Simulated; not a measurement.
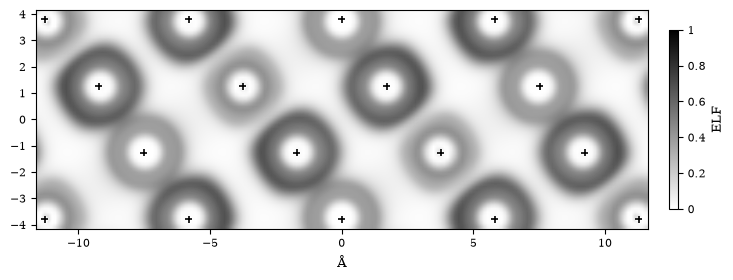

The electron localisation function on a plane through atoms (crosses mark nuclei in the plane).

Level of theory: DFT LDA, scalar-relativistic, plane waves, PAW.

Candidates:
A. CdSe, a = 4.25 Å, b = 4.25 Å, c = 6.94 Å, α = 90.00°, β = 90.00°, γ = 120.00°. Space group P6₃mc.
B. TlSbTe2, a = 4.39 Å, b = 4.39 Å, c = 22.54 Å, α = 90.00°, β = 90.00°, γ = 120.00°. Space group R-3m.

> Which candidate gave the map?

Candidate B: TlSbTe2 on the (110) plane of the conventional cell, which holds Tl, Sb and Te. Sb–Te (3.05 Å): the ELF peaks at about 0.65 in the valence shell of Te, 1.3 Å from its nucleus, and is about 0.55 at the midpoint. Tl–Te (3.26 Å): the ELF is about 0.25 at the midpoint.

Cost: of two timed runs behind this (LDA cell relaxation), the shorter took 12 s of wall time and the longer 1.9 min, on 2 to 4 threads of Arm Neoverse V1 or Intel Xeon Platinum 8488C (Sapphire Rapids). Shared hosts; development build.
